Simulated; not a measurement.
Te2Ru: several calculations on one system

**1. Relaxation**

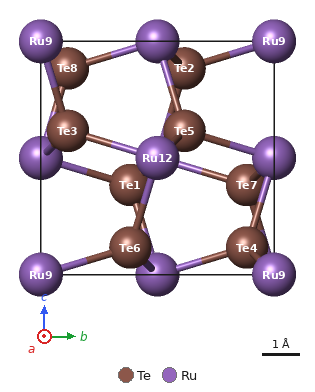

Crystalline Te$_{2}$Ru (set up in Pa-3), before the relaxation. A ball-and-stick model of the cell of the calculation, seen along the a axis.

Case: the database's cell, atoms relaxed.

Level of theory: DFT PBE, scalar-relativistic, plane waves, PAW.

The input:
```yaml
crystal:
  lattice:
    - [6.36, 0.0, 0.0]
    - [0.0, 6.36, 0.0]
    - [0.0, 0.0, 6.36]
  atoms:
    - { symbol: Te, position: [0.384, 0.384, 0.384] }
    - { symbol: Te, position: [0.116, 0.616, 0.884] }
    - { symbol: Te, position: [0.884, 0.116, 0.616] }
    - { symbol: Te, position: [0.616, 0.884, 0.116] }
    - { symbol: Te, position: [0.616, 0.616, 0.616] }
    - { symbol: Te, position: [0.884, 0.384, 0.116] }
    - { symbol: Te, position: [0.116, 0.884, 0.384] }
    - { symbol: Te, position: [0.384, 0.116, 0.884] }
    - { symbol: Ru, position: [0.0, 0.0, 0.0] }
    - { symbol: Ru, position: [0.5, 0.0, 0.5] }
    - { symbol: Ru, position: [0.5, 0.5, 0.0] }
    - { symbol: Ru, position: [0.0, 0.5, 0.5] }
basis:
  ecutwfc: 420
kpoints:
  mp_grid: { grid: [6, 6, 6] }
hamiltonian:
  xc: pbe
scf:
  occupations: { method: gaussian, width: 0.1 }
output:
  forces: true
  stress: true
  eigenvalues: true
relax:
  adjacent_minimum: "off"
  f_tol: 0.01
  max_steps: 40
```

Run as
```bash
dft run input.yaml --threads 2 --pin off --max-ram 5120MiB --backend cpu --events-out ev --progress --plain --runs-dir out
```

Q: Predict the outcome.

A: The energy falls by 1.363 eV per cell of the calculation in 2 accepted moves (3 points after the start). The largest force component goes from 1.8 to 0.0044 eV/Å. The line search rejected the trial step at point 2 of the run, counted from 0. The largest moves, 0.13 Å, are those of 8 atoms (Te1, Te2, Te3, Te4 and others). Te5 goes along [1 1 1]. Ru stays in place. The cell doesn't change. Near-neighbour distances that change, for instance: Te1–Te5 2.556 → 2.819 Å, Te1–Ru10 2.656 → 2.631 Å. Among the angles between lasting bonds that change: Te4–Te8–Ru9 102.1° → 99.3°. The space group stays Pa-3 (No. 205).

The end point in the same view:

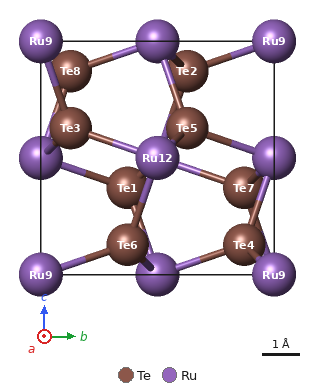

**2. Relaxation**

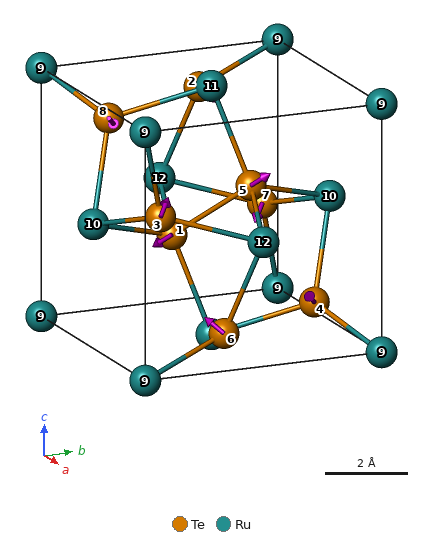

A relaxation of solid Te₂Ru (set up in Pa-3) (coarse preliminary run). The starting structure is drawn; purple arrows show the displacements (the part carried along by the change of the cell is left out), magnified 5 times.

A ball-and-stick model of the cell of the calculation, seen slightly off an axis.

Computed with DFT PBE, scalar-relativistic, plane waves, PAW.

Input
```yaml
crystal:
  lattice:
    - [6.36, 0.0, 0.0]
    - [0.0, 6.36, 0.0]
    - [0.0, 0.0, 6.36]
  atoms:
    - { symbol: Te, position: [0.384, 0.384, 0.384] }
    - { symbol: Te, position: [0.116, 0.616, 0.884] }
    - { symbol: Te, position: [0.884, 0.116, 0.616] }
    - { symbol: Te, position: [0.616, 0.884, 0.116] }
    - { symbol: Te, position: [0.616, 0.616, 0.616] }
    - { symbol: Te, position: [0.884, 0.384, 0.116] }
    - { symbol: Te, position: [0.116, 0.884, 0.384] }
    - { symbol: Te, position: [0.384, 0.116, 0.884] }
    - { symbol: Ru, position: [0.0, 0.0, 0.0] }
    - { symbol: Ru, position: [0.5, 0.0, 0.5] }
    - { symbol: Ru, position: [0.5, 0.5, 0.0] }
    - { symbol: Ru, position: [0.0, 0.5, 0.5] }
basis:
  ecutwfc: 420
kpoints:
  mp_grid: { grid: [4, 4, 4] }
hamiltonian:
  xc: pbe
scf:
  occupations: { method: gaussian, width: 0.1 }
output:
  forces: true
  stress: true
  eigenvalues: true
relax:
  adjacent_minimum: "off"
  f_tol: 0.05
  max_steps: 80
  cell: { stress_tol: 0.5 }
```

Launched with:
```bash
dft run input.yaml --threads 2 --pin off --max-ram 5120MiB --backend cpu --events-out ev --progress --plain --runs-dir out
```

Q: Atoms of which element are displaced furthest, and by how much?

A: Tellurium: up to 0.13 Å, against 0.00 Å for ruthenium.

Q: What happened in the run?

A: The energy falls by 133 meV per atom in 4 accepted moves (5 points after the start). Largest force component: 1.8 eV/Å at the start, 0.00064 eV/Å at the end. The pressure goes from 8.98 to −0.01 GPa. The SCF was repeated once at an unchanged geometry on a basis and grid sized afresh for the cell, which shifted the energy by 0.3 meV per atom at most. The largest moves relative to the cell, 0.13 Å, are those of 8 atoms (Te1, Te2, Te3, Te4 and others). Te2 goes along [1 1 −1]. Ru stays in place. The drawn cell changes as follows: a = b = c 6.360 → 6.465 Å (+1.6 %); the volume changes by +5.0 %. Some distances before and after: Te1–Te5 2.556 → 2.857 Å, Te1–Ru10 2.656 → 2.675 Å. Among the angles between lasting bonds that change: Te4–Te8–Ru9 102.1° → 99.4°. The space group stays Pa-3 (No. 205). Cost: 74 s on 2 threads of Arm Neoverse V1, on a shared host, peak memory 0.81 GiB.

**3. A change**

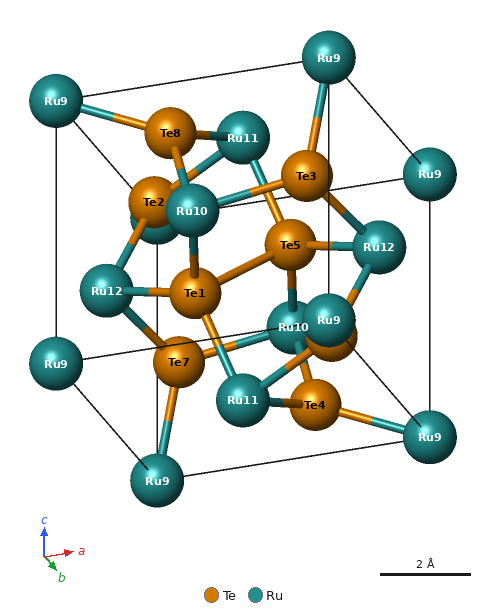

The starting point is a crystal of Te2Ru (set up in Pa-3). A ball-and-stick model of the cell of the calculation, seen from a free direction.

The calculation used an electronic-structure code, DFT PBE, scalar-relativistic, plane waves, PAW. Set-up: plane-wave cutoff 420 eV; k-point mesh 6 × 6 × 6; occupations gaussian; smearing width 0.1 eV; no spin polarisation.

Change: The volume is changed by −6.0 %. The atoms are relaxed in that cell.

The input:
```yaml
crystal:
  lattice:
    - [6.3325449581, 0.0, 0.0]
    - [0.0, 6.3325449581, 0.0]
    - [0.0, 0.0, 6.3325449581]
  atoms:
    - { symbol: Te, position: [0.3722291197, 0.3722291197, 0.3722291197] }
    - { symbol: Te, position: [0.1277708803, 0.6277708803, 0.8722291197] }
    - { symbol: Te, position: [0.8722291197, 0.1277708803, 0.6277708803] }
    - { symbol: Te, position: [0.6277708803, 0.8722291197, 0.1277708803] }
    - { symbol: Te, position: [0.6277708803, 0.6277708803, 0.6277708803] }
    - { symbol: Te, position: [0.8722291197, 0.3722291197, 0.1277708803] }
    - { symbol: Te, position: [0.1277708803, 0.8722291197, 0.3722291197] }
    - { symbol: Te, position: [0.3722291197, 0.1277708803, 0.8722291197] }
    - { symbol: Ru, position: [0.0, 0.0, 0.0] }
    - { symbol: Ru, position: [0.5, 0.0, 0.5] }
    - { symbol: Ru, position: [0.5, 0.5, 0.0] }
    - { symbol: Ru, position: [0.0, 0.5, 0.5] }
basis:
  ecutwfc: 420
kpoints:
  mp_grid: { grid: [6, 6, 6] }
hamiltonian:
  xc: pbe
scf:
  occupations: { method: gaussian, width: 0.1 }
output:
  forces: true
  stress: true
  eigenvalues: true
relax:
  adjacent_minimum: "off"
  f_tol: 0.01
  max_steps: 30
```

Run as
```bash
dft run input.yaml --threads 2 --pin off --max-ram 5120MiB --backend cpu --events-out ev --progress --plain --runs-dir out
```

### What is the effect?

It costs 32.5 meV per atom. Pressure: 0.0 GPa before, 8.2 GPa after. The volume changes by −6.0 %, with a = b = c 6.465 → 6.333 Å (−2.0 %). The largest moves relative to the cell, 0.004 Å, are those of 8 atoms (Te1, Te2, Te3, Te4 and others). Te2 goes along [1 1 −1]. Ru stays in place. Some distances before and after: Ru–Te 2.675 → 2.620 Å, Te–Te 2.857 → 2.808 Å. The space group stays Pa-3 (No. 205).

Drawn alike, the variant:

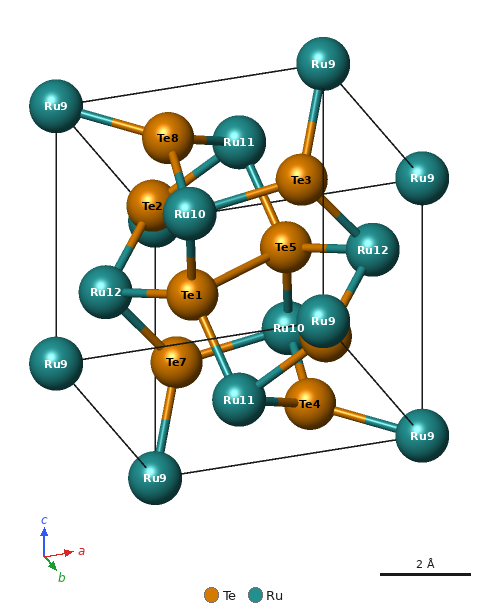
